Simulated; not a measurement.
# Energy of FeS2 along an even scaling of the cell

System: FeS2 (Pnnm, 6 atoms in the cell).
Method: Kohn-Sham DFT of a periodic cell, PBEsol, all-electron LAPW, scalar-relativistic, spin-polarised.

The 7 runs differ only in the geometry, by an even scaling of the cell at fixed fractional positions. The structure derives from an entry of the Crystallography Open Database.

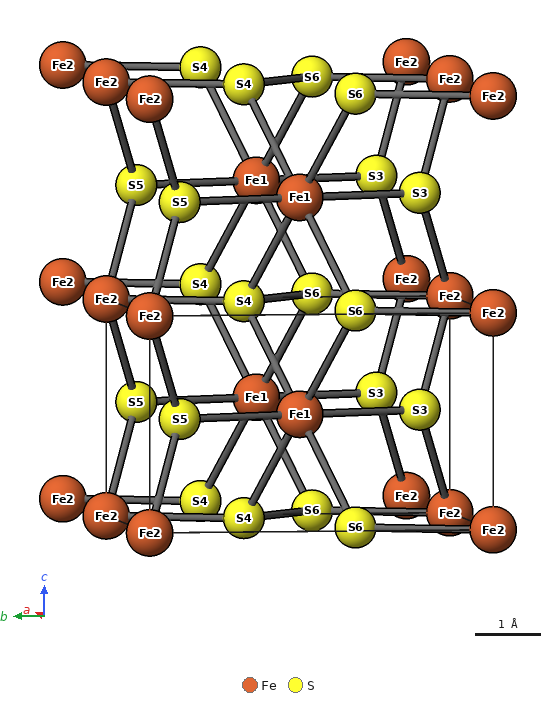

Figure 1. The structure of run 4 (ball-and-stick view of the cell of the calculation, repeated 2 × 1 × 2, seen at an oblique angle; atoms are numbered from 1 in the order of the input). An atom can appear more than once, as a periodic image.

## Input of run 4
```yaml
crystal:
  lattice:
    - [4.44, 0.0, 0.0]
    - [0.0, 5.39, 0.0]
    - [0.0, 0.0, 3.37]
  atoms:
    - { symbol: Fe, position: [0.5, 0.5, 0.5], spin: 3.0 }
    - { symbol: Fe, position: [0.0, 0.0, 0.0], spin: 3.0 }
    - { symbol: S, position: [0.703, 0.125, 0.5] }
    - { symbol: S, position: [0.797, 0.625, 0.0] }
    - { symbol: S, position: [0.297, 0.875, 0.5] }
    - { symbol: S, position: [0.203, 0.375, 0.0] }
kpoints:
  mp_grid: { grid: [6, 5, 8] }
scf:
  occupations: { method: fermi_dirac, width: 0.05 }
hamiltonian:
  xc: pbesol
  pseudopotentials: { kind: all_electron, lapw: { basis_error: 0.001 } }
magnetization:
  spin_polarized: true
output:
  forces: true
  stress: true
  eigenvalues: true
```

Command:
```bash
dft run input.yaml --threads 4 --pin off --max-ram 14336MiB --backend cpu --events-out ev --progress --plain --runs-dir out
```

Lattice vectors (Å) and fractional positions of run 4:
```
   4.440000    0.000000    0.000000
   0.000000    5.390000    0.000000
   0.000000    0.000000    3.370000
Fe  0.500000  0.500000  0.500000
Fe  0.000000  0.000000  0.000000
S   0.703000  0.125000  0.500000
S   0.797000  0.625000  0.000000
S   0.297000  0.875000  0.500000
S   0.203000  0.375000  0.000000
```

Run 5 differs from it as follows:
```diff
-    - [4.44, 0.0, 0.0]
-    - [0.0, 5.39, 0.0]
-    - [0.0, 0.0, 3.37]
+    - [4.4694048304, 0.0, 0.0]
+    - [0.0, 5.4256964045, 0.0]
+    - [0.0, 0.0, 3.3923185312]
```

## Results, with one run withheld

```tsv
run	volume per atom (Å³)	free energy per atom, from the lowest run given (meV)	pressure (GPa)	gap on the mesh (eV)
1	12.635	4.86	4.94	1.05
2	12.904	0.00	0.95	0.98
3	13.173	1.44	−2.59	0.92
4	13.442	8.50	−5.74	0.86
5	13.710	?	?	?
6	13.979	36.99	−11.02	0.75
7	14.248	57.38	−13.23	0.71
```

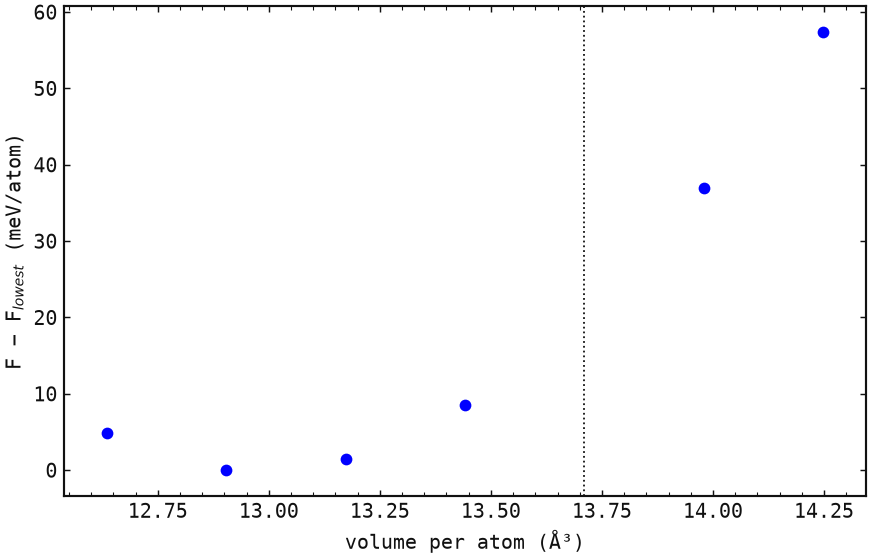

Figure 2. Free energy per atom of the runs given; the dotted line marks run 5.

What should run 5 give?

A cubic polynomial in V^(−2/3) (the Birch–Murnaghan form), fitted to the 6 runs given, misses them by at most 0.01 meV per atom. With x = V^(−2/3) − 0.17746 Å⁻², it reads F = 6.3125 − 3544.6 x + 4.7794e+05 x² + 9.8003e+05 x³ (meV per atom). At run 5 it gives 20.51 meV per atom, and the run itself gives 20.53. The slope of the fit gives a pressure −dF/dV of −8.54 GPa there, and the run prints −8.54 GPa. The fit has its minimum at 12.973 Å³ per atom, where V d²F/dV² gives 176 GPa. Cell shape and fractional positions are held, so this is the stiffness under even scaling; the relaxed bulk modulus wasn't computed. The gap on the mesh goes, without turning, from 1.05 eV in run 1 to 0.71 eV in run 7; run 5 has 0.81 eV. These are gaps of this functional on this mesh, which can miss the band edges; they aren't the measured gap.

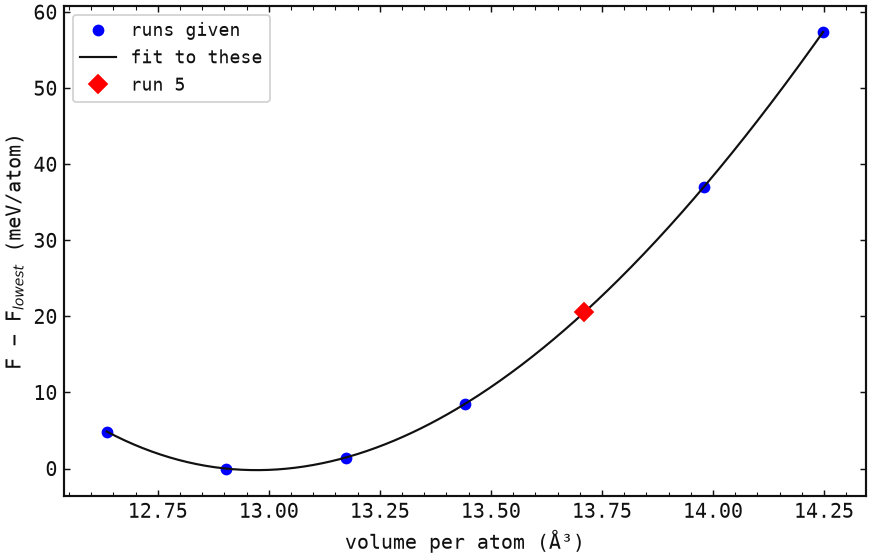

Figure 3. The fit and the withheld run.

## Output, shortened to warnings, some set-up lines, iterations and results (run 5)
```
WARN: the starting moments were not kept: the SCF closed with an absolute magnetisation of 1.5e-6 μB, where they sum to 6 μB in size (2 sites). That is at most 0.1 of that sum. Measured as dr2_m measures the in/out step, that magnetisation stands 1.3e-13 eV from none, at or under the dr2_threshold of 1.0e-7 eV: it is no larger than a step whose dr2_m would equal this threshold. The system may …
Basis set: ecut = 313.7078943888271 eV, 1031 PW (Γ), exchange–correlation at level 2
Symmetry: 8 space group operations
k-points: 60 of 240
Initial density: superposition of atomic densities (chi_scale 0.1, normalization cell, long waves kept (reshape's long-wave potential 0.00 eV rms))
[...]
SCF iter   1: F=—  HF=-112593.206833 eV  |F-HF|=—  |Δ(HF+E_count)|=         —  Δρ=9.00e-2 (↑5.80e-2 ↓9.00e-2)  dr2=4.14e0  dr2_m=3.74e0  M=0.049 μB ∫|m|=1.010 μB  β_m=0.30  …
SCF iter   2: F=—  HF=-112592.526429 eV  |F-HF|=—  |Δ(HF+E_count)|=   6.80e-1  Δρ=6.39e-2 (↑4.41e-2 ↓6.39e-2)  dr2=1.97e0  dr2_m=1.98e0  M=0.005 μB ∫|m|=0.756 μB  β_m=0.65  …
SCF iter   3: F=—  HF=-112592.815003 eV  |F-HF|=—  |Δ(HF+E_count)|=   2.89e-1  Δρ=2.45e-2 (↑2.07e-2 ↓2.45e-2)  dr2=2.97e0  dr2_m=3.12e-3  M=0.000 μB ∫|m|=0.134 μB  β_m=0.47  …
SCF iter   4: F=—  HF=-112591.141526 eV  |F-HF|=—  |Δ(HF+E_count)|=    1.67e0  Δρ=5.09e-3 (↑5.09e-3 ↓3.77e-3)  dr2=5.33e-2  dr2_m=3.46e-3  M=0.000 μB ∫|m|=0.100 μB  β_m=0.74  …
SCF iter   5: F=—  HF=-112591.179253 eV  |F-HF|=—  |Δ(HF+E_count)|=         —  Δρ=2.42e-3 (↑2.42e-3 ↓1.73e-3)  dr2=1.37e-2  dr2_m=3.47e-4  M=0.000 μB ∫|m|=0.050 μB  β_m=0.87  …
SCF iter   6: F=—  HF=-112591.185138 eV  |F-HF|=—  |Δ(HF+E_count)|=   5.89e-3  Δρ=4.94e-4 (↑4.94e-4 ↓4.81e-4)  dr2=1.20e-3  dr2_m=1.81e-6  M=0.000 μB ∫|m|=0.003 μB  β_m=0.87  …
SCF iter   7: F=—  HF=-112591.185031 eV  |F-HF|=—  |Δ(HF+E_count)|=   1.07e-4  Δρ=1.66e-4 (↑1.66e-4 ↓1.49e-4)  dr2=1.13e-4  dr2_m=3.35e-7  M=-0.000 μB ∫|m|=0.001 μB  β_m=0.93 …
SCF iter   8: F=—  HF=-112591.185065 eV  |F-HF|=—  |Δ(HF+E_count)|=   3.35e-5  Δρ=2.91e-5 (↑2.91e-5 ↓2.29e-5)  dr2=3.07e-6  dr2_m=3.57e-8  M=-0.000 μB ∫|m|=0.000 μB  β_m=0.93 …
SCF iter   9: F=—  HF=-112591.185065 eV  |F-HF|=—  |Δ(HF+E_count)|=   1.64e-7  Δρ=1.01e-5 (↑1.01e-5 ↓8.28e-6)  dr2=3.18e-7  dr2_m=3.51e-9  M=-0.000 μB ∫|m|=0.000 μB  β_m=0.96 …
SCF iter  10: F=—  HF=-112591.185065 eV  |F-HF|=—  |Δ(HF+E_count)|=   5.52e-8  Δρ=2.90e-6 (↑2.64e-6 ↓2.90e-6)  dr2=3.76e-8  dr2_m=3.15e-11  M=-0.000 μB ∫|m|=0.000 μB  …
SCF iter  11: F=—  HF=-112591.185065 eV  |F-HF|=—  |Δ(HF+E_count)|=   4.32e-9  Δρ=7.90e-7 (↑7.90e-7 ↓6.26e-7)  dr2=2.43e-9  dr2_m=1.36e-11  M=0.000 μB ∫|m|=0.000 μB  β_m=0.94 …
SCF iter  12: F=-112591.185065 eV  HF=-112591.185065 eV  |F-HF|=5.11e-9  |Δ(HF+E_count)|=  8.00e-10  Δρ=4.91e-7 (↑4.57e-7 ↓4.91e-7)  dr2=1.21e-9  dr2_m=2.71e-13  M=0.000 μB …
SCF 1 converged in 12 iterations: F = -112591.185065 eV  dr2 = 1.21e-9
WARN: the starting moments were not kept: the SCF closed with an absolute magnetisation of 1.5e-6 μB, where they sum to 6 μB in size (2 sites). That is at most 0.1 of that sum. Measured as dr2_m measures the in/out step, that magnetisation stands 1.3e-13 eV from none, at or under the dr2_threshold …
SCF converged after 12 iterations
Magnetization: 0.0000 μB (44.0000 up, 44.0000 down)
Absolute magnetization: 0.0000 μB (∫|ρ↑−ρ↓|)
Spin contamination: 0.0000 ħ² per cell (⟨S²⟩ above its minimum at these occupations)
Per-site moments (μB) at R_I (Å): [(3.82063406689781e-7, 1.2304394178959959), (3.82063406689781e-7, 1.2304394178959959), (-1.3347308414068948e-7, 0.9973212916571643), (-1.3347308414068948e-7, 0.9973212916571643), (-1.3347308414068948e-7, 0.9973212916571643), (-1.3347308414068948e-7, …
Free energy (F): -112591.185065 eV
Harris-Foulkes:  -112591.185065 eV  (|F-HF|=5.11e-9)
Internal energy: -112591.185017 eV  (E = F + TS)
E sigma→0 (E₀):  -112591.185041 eV
Entropy (-TS):   -0.000048 eV (-0.008 meV/atom)
Fermi energy:    13.538304 eV
--- Per-component energies (eV) ---
  E_band       = -5314.907322
  E_kinetic    = 113701.683555
  E_xc         = -5703.811099
  E_electrostatic = -220589.057474  (all electrons and nuclei)
[...]
```

Warnings of the run: some starting moments were not kept. Semilocal DFT without U tends to delocalise the d electrons of such compounds and to underestimate the gap.

Run times: 7 timed runs behind this (PBEsol single point; inputs of 6 atoms) needed 52 to 61 s of wall time each (median 59 s), on 4 threads of Intel Xeon Platinum 8259CL (Skylake/Cascade Lake). The hosts were shared with other jobs. The program was a development build.
